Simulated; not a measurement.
Molecular dynamics of Cu2O (part 1 of 4)

The run: molecular dynamics of Cu2O (24 atoms in the cell). Method and program: DFT, PBEsol, plane waves, PAW.

The structure derives from an entry of the Crystallography Open Database. The run did not end well. The geometry comes from this level: r2SCAN. It belongs to a series of runs on one base structure; here: NVT, Langevin thermostat at 200 K. Figures and captions count atoms from 1; the log counts them from 0 in places.

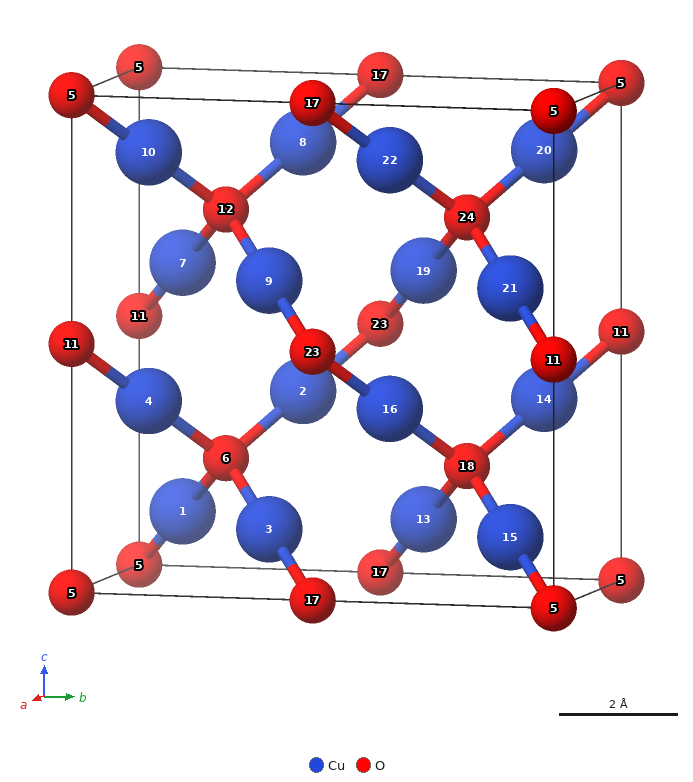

*The starting structure (ball-and-stick view of the cell of the calculation, seen slightly off an axis; atoms are numbered from 1 in the order of the input).*

**Outcome**

| quantity | value |
| --- | --- |
| outcome | stopped at the time limit |
| mean temperature over the second half | 124 K |
| trajectory | 30 steps, 60 fs |
| ensemble | nvt_langevin |
| temperature in the input | 200 K |
| time step | 2.0 fs |
| space group of the start (tolerance 0.01 Å) | Pn-3m (224) |
| hardware | 4 threads of Intel Xeon @ 2.50GHz (Skylake/Cascade Lake), 16 GiB of memory available, shared host |
| wall time | 7.6 min (CPU time 30 min) |
| peak memory | 2.2 GiB |

**What went wrong**

The run was cut off by its time limit, so the output is incomplete.

**Input**
```yaml
crystal:
  lattice:
    - [4.2460804635, 0.0, 0.0]
    - [0.0, 8.4921609271, 0.0]
    - [0.0, 0.0, 8.4921609271]
  atoms:
    - { symbol: Cu, position: [0.25, 0.125, 0.125] }
    - { symbol: Cu, position: [0.25, 0.375, 0.375] }
    - { symbol: Cu, position: [0.75, 0.375, 0.125] }
    - { symbol: Cu, position: [0.75, 0.125, 0.375] }
    - { symbol: O, position: [0.0, 0.0, 0.0] }
    - { symbol: O, position: [0.5, 0.25, 0.25] }
    - { symbol: Cu, position: [0.25, 0.125, 0.625] }
    - { symbol: Cu, position: [0.25, 0.375, 0.875] }
    - { symbol: Cu, position: [0.75, 0.375, 0.625] }
    - { symbol: Cu, position: [0.75, 0.125, 0.875] }
    - { symbol: O, position: [0.0, 0.0, 0.5] }
    - { symbol: O, position: [0.5, 0.25, 0.75] }
    - { symbol: Cu, position: [0.25, 0.625, 0.125] }
    - { symbol: Cu, position: [0.25, 0.875, 0.375] }
    - { symbol: Cu, position: [0.75, 0.875, 0.125] }
    - { symbol: Cu, position: [0.75, 0.625, 0.375] }
    - { symbol: O, position: [0.0, 0.5, 0.0] }
    - { symbol: O, position: [0.5, 0.75, 0.25] }
    - { symbol: Cu, position: [0.25, 0.625, 0.625] }
    - { symbol: Cu, position: [0.25, 0.875, 0.875] }
    - { symbol: Cu, position: [0.75, 0.875, 0.625] }
    - { symbol: Cu, position: [0.75, 0.625, 0.875] }
    - { symbol: O, position: [0.0, 0.5, 0.5] }
    - { symbol: O, position: [0.5, 0.75, 0.75] }
kpoints:
  mp_grid: { grid: [4, 2, 2] }
hamiltonian:
  xc: pbesol
scf:
  occupations: { method: fermi_dirac, width: 0.02 }
md:
  ensemble: nvt_langevin
  temperature: 200
  timestep: 2.0
  n_steps: 40
  initial_velocities: maxwell_boltzmann
  seed: 2275
```

Launch command:
```bash
dft run input.yaml --threads 4 --pin off --max-ram 5529MiB --backend cpu --events-out ev --progress --plain --runs-dir out
```

**What the program printed**
```
Warning: md: disabling space-group detection — thermal motion breaks the input geometry's symmetry, so no spatial operation reduces the k-mesh or symmetrises the density; time reversal is kept, so that k and −k are solved as one point where they differ and the mesh holds both, and exact exchange and, on two spinor components, a DFT+U term hold to it where the run has them: on two components no moment then forms, and a state that bears one, which a typed moment (crystal.atoms[].spin; refused beside efield: under a hybrid functional) reaches, can lie lower, under hf by electronvolts; crystal.symmetry.detect: false (a key that needs symmetry detection or time reversal refuses this as the deck is read) with time_reversal: false beside it drops time reversal too
Engine: dft, x86_64-unknown-linux-gnu
Pseudopotentials: kind: paw
Pseudopotential: Cu, paw, valence charge 19, recommended cutoff 420 eV (normal), Cu.paw
Pseudopotential: O, paw, valence charge 6, recommended cutoff 420 eV (normal), O.paw
Functional definition: PBEsol
  exchange = pbesol_x
  correlation = pbesol_c
Crystal: 24 atoms, lattice volume = 306.214 Å³
Basis set: ecut = 420 eV, 6015 PW (Γ), exchange–correlation on 60×120×120 points (8 copies of the dense FFT grid, shifted against one another)
Bands: 212, of which v1, the nominal top of the filled ones, is band 176 counted from 1 (175 counted from 0)
Symmetry: 1 space group operations
k-points: 12 of 16 (time reversal used)
Non-local potential: Cu, projectors of the file, l = 0: 3, l = 1: 2, l = 2: 3, l = 3: 1
Non-local potential: O, projectors of the file, l = 0: 2, l = 1: 2, l = 2: 1
PAW form: soft (Blöchl's): semilocal exchange-correlation on the pseudo side does not see the compensation charge
PAW frozen core: Cu, regenerated for the run's functional, and the local potential with it (the file was generated under x = pbe(κ = 0.804, μ = 0.2195149727645171), c = pbe(β = 0.06672455060314922))
PAW frozen core: O, regenerated for the run's functional, and the local potential with it (the file was generated under x = pbe(κ = 0.804, μ = 0.2195149727645171), c = pbe(β = 0.06672455060314922))
PAW one-centre angular grid: Cu, 590 points (default); XC on 64 Gauss nodes
PAW one-centre angular grid: O, 110 points (default); XC on 64 Gauss nodes
Initial density: superposition of atomic densities (neutral atoms: chi_scale 0, normalization atom), corrected by the library's trained network
Initial wavefunctions: pseudopotential atomic-orbital guess
Functional: x = pbesol(κ = 0.804, μ = 0.12345679012345678), c = pbesol(β = 0.046)
SCF iter   1: F=—  HF=-109895.873108 eV  |F-HF|=—  |Δ(HF+E_count)|=         —  Δρ=1.93e-2  dr2=7.47e-1  ethr=1.77e-3  ⟨swp⟩=5.9  Hψ=9175  notcnv=0  defer=35
preconditioner: auto → Resta (q_TF=auto, 2.792 Å⁻¹)  ε∞=11.2  [insulator: Δε(μ)=0.515 eV  Ē_g=9.947 eV  σ=0.020 eV  W_gap=1.00  n_scr=118 (ndim 8)  ℏωp=31.8 eV  f_vac=0.020  D(μ)=0.00/eV (n_scr^D=0)  ε∞_Penn≈11.2]
SCF iter   2: F=—  HF=-109895.748483 eV  |F-HF|=—  |Δ(HF+E_count)|=   1.25e-1  Δρ=9.31e-3  dr2=1.39e-1  ethr=2.12e-4  ⟨swp⟩=2.4  Hψ=4293  notcnv=0  defer=354
SCF iter   3: F=—  HF=-109895.696826 eV  |F-HF|=—  |Δ(HF+E_count)|=   5.17e-2  Δρ=3.84e-3  dr2=3.01e-2  ethr=3.94e-5  ⟨swp⟩=2.8  Hψ=4021  notcnv=0  defer=354
SCF iter   4: F=—  HF=-109895.692111 eV  |F-HF|=—  |Δ(HF+E_count)|=   4.71e-3  Δρ=1.33e-3  dr2=4.62e-3  ethr=8.56e-6  ⟨swp⟩=2.0  Hψ=3181  notcnv=0  defer=354
SCF iter   5: F=—  HF=-109895.691402 eV  |F-HF|=—  |Δ(HF+E_count)|=   7.09e-4  Δρ=3.59e-4  dr2=2.26e-4  ethr=1.31e-6  ⟨swp⟩=2.0  Hψ=3212  notcnv=0  defer=354
SCF iter   6: F=—  HF=-109895.691529 eV  |F-HF|=—  |Δ(HF+E_count)|=   1.27e-4  Δρ=9.62e-5  dr2=2.59e-5  ethr=6.41e-8  ⟨swp⟩=2.0  Hψ=3438  notcnv=0  defer=354
SCF iter   7: F=—  HF=-109895.691077 eV  |F-HF|=—  |Δ(HF+E_count)|=   4.52e-4  Δρ=2.08e-4  dr2=8.42e-5  ethr=7.35e-9  ⟨swp⟩=2.0  Hψ=4302  notcnv=0  defer=354
SCF iter   8: F=—  HF=-109895.691063 eV  |F-HF|=—  |Δ(HF+E_count)|=   1.42e-5  Δρ=2.43e-5  dr2=1.33e-6  ethr=7.35e-9  ⟨swp⟩=2.0  Hψ=4196  notcnv=0  defer=354
SCF iter   9: F=—  HF=-109895.691063 eV  |F-HF|=—  |Δ(HF+E_count)|=   1.20e-7  Δρ=9.55e-6  dr2=1.90e-7  ethr=3.77e-10  ⟨swp⟩=2.0  Hψ=3134  notcnv=0  defer=354
SCF iter  10: F=—  HF=-109895.691063 eV  |F-HF|=—  |Δ(HF+E_count)|=   4.28e-8  Δρ=1.34e-5  dr2=3.43e-7  ethr=5.40e-11  ⟨swp⟩=2.0  Hψ=4302  notcnv=0  defer=354
SCF iter  11: F=—  HF=-109895.691063 eV  |F-HF|=—  |Δ(HF+E_count)|=   6.07e-8  Δρ=3.62e-6  dr2=2.53e-8  ethr=5.40e-11  ⟨swp⟩=2.0  Hψ=3173  notcnv=0  defer=354
SCF iter  12: F=-109895.691063 eV  HF=-109895.691063 eV  |F-HF|=9.47e-9  |Δ(HF+E_count)|=   2.58e-9  Δρ=2.00e-6  dr2=8.00e-9  ethr=6.82e-12  ⟨swp⟩=3.3  Hψ=6822  notcnv=0
SCF 1 converged in 12 iterations: F = -109895.691063 eV  dr2 = 8.00e-9
  greatest PAW one-centre occupation: 1.000 electrons in one spin orbital (limit 2), on the Cu atom at site 12 (counted from 0), in its partial waves of l = 0
md step     0: t =     0.00 fs  T =   191.7 K  F+E_penalty+E_count = -109895.69106315 eV  E_kin = 0.594596 eV  (12 SCF iters)
Initial density: handed on by an earlier stage of this run
Initial wavefunctions: those handed on with the density
iter 1 solved again at ethr=1.91e-6 eV; its pass at ethr=3.10e-3 eV (dr2=6.71e-3 eV) is discarded
SCF iter   1: F=—  HF=-109895.685930 eV  |F-HF|=—  |Δ(HF+E_count)|=         —  Δρ=2.06e-3  dr2=6.43e-3  ethr=1.91e-6  ⟨swp⟩=3.0  Hψ=11789  notcnv=0
preconditioner: auto → Resta (q_TF=auto, 2.792 Å⁻¹)  ε∞=11.0  [insulator: Δε(μ)=0.518 eV  Ē_g=10.041 eV  σ=0.020 eV  W_gap=1.00  n_scr=118 (ndim 8)  ℏωp=31.8 eV  f_vac=0.017  D(μ)=0.00/eV (n_scr^D=0)  ε∞_Penn≈11.0]
SCF iter   2: F=—  HF=-109895.685818 eV  |F-HF|=—  |Δ(HF+E_count)|=   1.12e-4  Δρ=1.57e-3  dr2=3.76e-3  ethr=1.83e-6  ⟨swp⟩=2.0  Hψ=5067  notcnv=0
SCF iter   3: F=—  HF=-109895.685062 eV  |F-HF|=—  |Δ(HF+E_count)|=   7.56e-4  Δρ=8.37e-4  dr2=1.08e-3  ethr=1.07e-6  ⟨swp⟩=2.0  Hψ=4912  notcnv=0
SCF iter   4: F=—  HF=-109895.684909 eV  |F-HF|=—  |Δ(HF+E_count)|=   1.53e-4  Δρ=2.50e-4  dr2=1.08e-4  ethr=3.08e-7  ⟨swp⟩=1.0  Hψ=2544  notcnv=0
SCF iter   5: F=—  HF=-109895.684895 eV  |F-HF|=—  |Δ(HF+E_count)|=   1.38e-5  Δρ=1.40e-4  dr2=4.30e-5  ethr=3.08e-8  ⟨swp⟩=2.0  Hψ=3434  notcnv=0
SCF iter   6: F=—  HF=-109895.684486 eV  |F-HF|=—  |Δ(HF+E_count)|=   4.09e-4  Δρ=7.97e-5  dr2=1.65e-5  ethr=1.22e-8  ⟨swp⟩=2.0  Hψ=3288  notcnv=0
SCF iter   7: F=—  HF=-109895.684234 eV  |F-HF|=—  |Δ(HF+E_count)|=   2.52e-4  Δρ=1.48e-5  dr2=1.12e-6  ethr=4.68e-9  ⟨swp⟩=2.2  Hψ=4507  notcnv=0
SCF iter   8: F=—  HF=-109895.684234 eV  |F-HF|=—  |Δ(HF+E_count)|=   2.77e-7  Δρ=2.61e-5  dr2=1.39e-6  ethr=3.17e-10  ⟨swp⟩=2.0  Hψ=4602  notcnv=0
SCF iter   9: F=—  HF=-109895.684234 eV  |F-HF|=—  |Δ(HF+E_count)|=   1.25e-7  Δρ=1.51e-5  dr2=5.42e-7  ethr=3.17e-10  ⟨swp⟩=2.0  Hψ=4560  notcnv=0
SCF iter  10: F=—  HF=-109895.684234 eV  |F-HF|=—  |Δ(HF+E_count)|=   5.77e-8  Δρ=7.85e-6  dr2=1.28e-7  ethr=1.54e-10  ⟨swp⟩=2.0  Hψ=3380  notcnv=0
SCF iter  11: F=—  HF=-109895.684234 eV  |F-HF|=—  |Δ(HF+E_count)|=   1.13e-8  Δρ=7.21e-6  dr2=9.34e-8  ethr=3.65e-11  ⟨swp⟩=2.0  Hψ=4656  notcnv=0
SCF iter  12: F=-109895.684234 eV  HF=-109895.684234 eV  |F-HF|=1.87e-8  |Δ(HF+E_count)|=   9.12e-9  Δρ=3.51e-6  dr2=2.23e-8  ethr=6.82e-12  ⟨swp⟩=3.0  Hψ=8139  notcnv=0
SCF 2 converged in 12 iterations: F = -109895.684234 eV  dr2 = 2.23e-8
  greatest PAW one-centre occupation: 1.000 electrons in one spin orbital (limit 2), on the Cu atom at site 3 (counted from 0), in its partial waves of l = 0
md step     1: t =     2.00 fs  T =   193.2 K  F+E_penalty+E_count = -109895.68423391 eV  E_kin = 0.599469 eV  (12 SCF iters)
[... from here on the SCF iterations and repeated set-up lines of each step are left out, up to the last step ...]
SCF 3 converged in 12 iterations: F = -109895.665155 eV  dr2 = 1.11e-8
md step     2: t =     4.00 fs  T =   200.3 K  F+E_penalty+E_count = -109895.66515472 eV  E_kin = 0.621477 eV  (12 SCF iters)
SCF 4 converged in 12 iterations: F = -109895.636833 eV  dr2 = 6.63e-9
md step     3: t =     6.00 fs  T =   194.8 K  F+E_penalty+E_count = -109895.63683265 eV  E_kin = 0.604449 eV  (12 SCF iters)
SCF 5 converged in 12 iterations: F = -109895.605079 eV  dr2 = 4.58e-9
md step     4: t =     8.00 fs  T =   166.0 K  F+E_penalty+E_count = -109895.60507886 eV  E_kin = 0.514980 eV  (12 SCF iters)
SCF 6 converged in 8 iterations: F = -109895.575127 eV  dr2 = 2.09e-8
md step     5: t =    10.00 fs  T =   163.9 K  F+E_penalty+E_count = -109895.57512661 eV  E_kin = 0.508389 eV  (8 SCF iters)
SCF 7 converged in 11 iterations: F = -109895.550238 eV  dr2 = 2.44e-9
md step     6: t =    12.00 fs  T =   166.8 K  F+E_penalty+E_count = -109895.55023783 eV  E_kin = 0.517477 eV  (11 SCF iters)
SCF 8 converged in 8 iterations: F = -109895.531126 eV  dr2 = 1.82e-8
md step     7: t =    14.00 fs  T =   144.9 K  F+E_penalty+E_count = -109895.53112612 eV  E_kin = 0.449551 eV  (8 SCF iters)
SCF 9 converged in 8 iterations: F = -109895.517781 eV  dr2 = 2.16e-8
md step     8: t =    16.00 fs  T =   135.7 K  F+E_penalty+E_count = -109895.51778132 eV  E_kin = 0.420990 eV  (8 SCF iters)
SCF 10 converged in 10 iterations: F = -109895.510563 eV  dr2 = 1.22e-8
md step     9: t =    18.00 fs  T =   137.3 K  F+E_penalty+E_count = -109895.51056308 eV  E_kin = 0.425899 eV  (10 SCF iters)
SCF 11 converged in 11 iterations: F = -109895.504289 eV  dr2 = 2.31e-8
md step    10: t =    20.00 fs  T =   144.0 K  F+E_penalty+E_count = -109895.50428888 eV  E_kin = 0.446730 eV  (11 SCF iters)
SCF 12 converged in 11 iterations: F = -109895.497572 eV  dr2 = 1.58e-9
md step    11: t =    22.00 fs  T =   140.6 K  F+E_penalty+E_count = -109895.49757218 eV  E_kin = 0.436033 eV  (11 SCF iters)
SCF 13 converged in 8 iterations: F = -109895.491493 eV  dr2 = 1.85e-8
md step    12: t =    24.00 fs  T =   139.8 K  F+E_penalty+E_count = -109895.49149310 eV  E_kin = 0.433582 eV  (8 SCF iters)
SCF 14 converged in 10 iterations: F = -109895.483760 eV  dr2 = 6.50e-9
md step    13: t =    26.00 fs  T =   145.7 K  F+E_penalty+E_count = -109895.48375964 eV  E_kin = 0.452097 eV  (10 SCF iters)
SCF 15 converged in 9 iterations: F = -109895.472498 eV  dr2 = 1.24e-8
md step    14: t =    28.00 fs  T =   155.0 K  F+E_penalty+E_count = -109895.47249782 eV  E_kin = 0.480760 eV  (9 SCF iters)
SCF 16 converged in 8 iterations: F = -109895.457776 eV  dr2 = 2.39e-8
md step    15: t =    30.00 fs  T =   141.5 K  F+E_penalty+E_count = -109895.45777635 eV  E_kin = 0.439040 eV  (8 SCF iters)
SCF 17 converged in 9 iterations: F = -109895.439657 eV  dr2 = 1.86e-8
md step    16: t =    32.00 fs  T =   133.6 K  F+E_penalty+E_count = -109895.43965656 eV  E_kin = 0.414390 eV  (9 SCF iters)
SCF 18 converged in 8 iterations: F = -109895.420153 eV  dr2 = 1.38e-8
md step    17: t =    34.00 fs  T =   128.4 K  F+E_penalty+E_count = -109895.42015333 eV  E_kin = 0.398220 eV  (8 SCF iters)
SCF 19 converged in 9 iterations: F = -109895.403089 eV  dr2 = 2.28e-8
md step    18: t =    36.00 fs  T =   127.3 K  F+E_penalty+E_count = -109895.40308925 eV  E_kin = 0.395016 eV  (9 SCF iters)
SCF 20 converged in 9 iterations: F = -109895.386832 eV  dr2 = 1.18e-8
md step    19: t =    38.00 fs  T =   119.1 K  F+E_penalty+E_count = -109895.38683204 eV  E_kin = 0.369342 eV  (9 SCF iters)
SCF 21 converged in 12 iterations: F = -109895.372683 eV  dr2 = 4.10e-9
md step    20: t =    40.00 fs  T =   119.9 K  F+E_penalty+E_count = -109895.37268342 eV  E_kin = 0.372076 eV  (12 SCF iters)
SCF 22 converged in 8 iterations: F = -109895.364531 eV  dr2 = 1.87e-8
md step    21: t =    42.00 fs  T =   116.6 K  F+E_penalty+E_count = -109895.36453139 eV  E_kin = 0.361752 eV  (8 SCF iters)
SCF 23 converged in 10 iterations: F = -109895.363521 eV  dr2 = 8.82e-9
md step    22: t =    44.00 fs  T =   110.5 K  F+E_penalty+E_count = -109895.36352128 eV  E_kin = 0.342817 eV  (10 SCF iters)
SCF 24 converged in 9 iterations: F = -109895.367591 eV  dr2 = 1.61e-8
md step    23: t =    46.00 fs  T =   121.9 K  F+E_penalty+E_count = -109895.36759071 eV  E_kin = 0.378169 eV  (9 SCF iters)
SCF 25 converged in 10 iterations: F = -109895.367906 eV  dr2 = 2.36e-8
md step    24: t =    48.00 fs  T =   137.8 K  F+E_penalty+E_count = -109895.36790646 eV  E_kin = 0.427334 eV  (10 SCF iters)
SCF 26 converged in 9 iterations: F = -109895.359698 eV  dr2 = 1.08e-8
md step    25: t =    50.00 fs  T =   135.9 K  F+E_penalty+E_count = -109895.35969809 eV  E_kin = 0.421641 eV  (9 SCF iters)
SCF 27 converged in 9 iterations: F = -109895.346693 eV  dr2 = 1.58e-8
md step    26: t =    52.00 fs  T =   142.8 K  F+E_penalty+E_count = -109895.34669296 eV  E_kin = 0.442891 eV  (9 SCF iters)
SCF 28 converged in 10 iterations: F = -109895.328796 eV  dr2 = 1.21e-8
md step    27: t =    54.00 fs  T =   132.9 K  F+E_penalty+E_count = -109895.32879565 eV  E_kin = 0.412267 eV  (10 SCF iters)
SCF 29 converged in 8 iterations: F = -109895.305741 eV  dr2 = 1.65e-8
md step    28: t =    56.00 fs  T =   113.9 K  F+E_penalty+E_count = -109895.30574059 eV  E_kin = 0.353322 eV  (8 SCF iters)
SCF 30 converged in 9 iterations: F = -109895.281370 eV  dr2 = 2.08e-8
md step    29: t =    58.00 fs  T =   108.3 K  F+E_penalty+E_count = -109895.28137003 eV  E_kin = 0.335937 eV  (9 SCF iters)
iter 1 solved again at ethr=1.65e-6 eV; its pass at ethr=3.10e-3 eV (dr2=5.80e-3 eV) is discarded
SCF iter   1: F=—  HF=-109895.260072 eV  |F-HF|=—  |Δ(HF+E_count)|=         —  Δρ=1.80e-3  dr2=5.82e-3  ethr=1.65e-6  ⟨swp⟩=2.4  Hψ=8562  notcnv=0
preconditioner: auto → Resta (q_TF=auto, 2.792 Å⁻¹)  ε∞=11.0  [insulator: Δε(μ)=0.474 eV  Ē_g=10.026 eV  σ=0.020 eV  W_gap=1.00  n_scr=118 (ndim 8)  ℏωp=31.8 eV  f_vac=0.018  D(μ)=0.00/eV (n_scr^D=0)  ε∞_Penn≈11.0]
SCF iter   2: F=—  HF=-109895.260140 eV  |F-HF|=—  |Δ(HF+E_count)|=   6.74e-5  Δρ=1.50e-3  dr2=3.68e-3  ethr=1.65e-6  ⟨swp⟩=2.0  Hψ=4982  notcnv=0
SCF iter   3: F=—  HF=-109895.259379 eV  |F-HF|=—  |Δ(HF+E_count)|=   7.61e-4  Δρ=6.65e-4  dr2=7.81e-4  ethr=1.04e-6  ⟨swp⟩=2.0  Hψ=4726  notcnv=0
SCF iter   4: F=—  HF=-109895.259269 eV  |F-HF|=—  |Δ(HF+E_count)|=   1.09e-4  Δρ=1.79e-4  dr2=6.79e-5  ethr=2.22e-7  ⟨swp⟩=1.0  Hψ=2544  notcnv=0
SCF iter   5: F=—  HF=-109895.259253 eV  |F-HF|=—  |Δ(HF+E_count)|=   1.62e-5  Δρ=1.25e-4  dr2=2.98e-5  ethr=1.93e-8  ⟨swp⟩=2.0  Hψ=3535  notcnv=0
SCF iter   6: F=—  HF=-109895.259276 eV  |F-HF|=—  |Δ(HF+E_count)|=   2.33e-5  Δρ=7.21e-5  dr2=1.22e-5  ethr=8.47e-9  ⟨swp⟩=2.0  Hψ=3791  notcnv=0
SCF iter   7: F=—  HF=-109895.259008 eV  |F-HF|=—  |Δ(HF+E_count)|=   2.69e-4  Δρ=1.89e-5  dr2=1.16e-6  ethr=3.46e-9  ⟨swp⟩=2.3  Hψ=3711  notcnv=0
SCF iter   8: F=—  HF=-109895.259008 eV  |F-HF|=—  |Δ(HF+E_count)|=   1.86e-8  Δρ=2.19e-5  dr2=1.01e-6  ethr=3.31e-10  ⟨swp⟩=2.0  Hψ=4524  notcnv=0
SCF iter   9: F=—  HF=-109895.259008 eV  |F-HF|=—  |Δ(HF+E_count)|=   1.13e-8  Δρ=9.38e-6  dr2=2.37e-7  ethr=2.88e-10  ⟨swp⟩=2.0  Hψ=3429  notcnv=0
SCF iter  10: F=—  HF=-109895.259008 eV  |F-HF|=—  |Δ(HF+E_count)|=   1.84e-8  Δρ=8.85e-6  dr2=1.57e-7  ethr=6.73e-11  ⟨swp⟩=2.0  Hψ=3497  notcnv=0
SCF iter  11: F=—  HF=-109895.259008 eV  |F-HF|=—  |Δ(HF+E_count)|=   2.31e-8  Δρ=6.30e-6  dr2=7.00e-8  ethr=4.46e-11  ⟨swp⟩=2.0  Hψ=4608  notcnv=0
SCF iter  12: F=-109895.259008 eV  HF=-109895.259008 eV  |F-HF|=8.88e-9  |Δ(HF+E_count)|=   7.80e-9  Δρ=2.35e-6  dr2=1.04e-8  ethr=6.82e-12  ⟨swp⟩=2.9  Hψ=8261  notcnv=0
SCF 31 converged in 12 iterations: F = -109895.259008 eV  dr2 = 1.04e-8
md step    30: t =    60.00 fs  T =   100.0 K  F+E_penalty+E_count = -109895.25900760 eV  E_kin = 0.310325 eV  (12 SCF iters)
SCF iter   1: F=—  HF=-109895.240853 eV  |F-HF|=—  |Δ(HF+E_count)|=         —  Δρ=3.27e-4  dr2=2.03e-4  ethr=4.55e-7  ⟨swp⟩=3.8  Hψ=6409  notcnv=0  defer=262
automatic band count: iteration 1 solves 204 bands in place of 212: the levels show a gap, and the empty bands left out lie too high to hold charge; the band table lists the bands solved (type scf.n_extra_bands for more)
preconditioner: auto → Resta (q_TF=auto, 2.792 Å⁻¹)  ε∞=13.7  [insulator: Δε(μ)=0.471 eV  Ē_g=8.922 eV  σ=0.020 eV  W_gap=1.00  n_scr=118 (ndim 8)  ℏωp=31.8 eV  f_vac=0.018  D(μ)=0.00/eV (n_scr^D=0)  ε∞_Penn≈13.7]
SCF iter   2: F=—  HF=-109895.240900 eV  |F-HF|=—  |Δ(HF+E_count)|=   4.72e-5  Δρ=2.58e-4  dr2=1.11e-4  ethr=5.77e-8  ⟨swp⟩=2.0  Hψ=4884  notcnv=0  defer=262
SCF iter   3: F=—  HF=-109895.240898 eV  |F-HF|=—  |Δ(HF+E_count)|=   2.43e-6  Δρ=1.11e-4  dr2=2.71e-5  ethr=3.16e-8  ⟨swp⟩=2.0  Hψ=4238  notcnv=0  defer=262
SCF iter   4: F=—  HF=-109895.240588 eV  |F-HF|=—  |Δ(HF+E_count)|=   3.10e-4  Δρ=3.84e-5  dr2=5.00e-6  ethr=7.71e-9  ⟨swp⟩=2.3  Hψ=3198  notcnv=0  defer=262
```
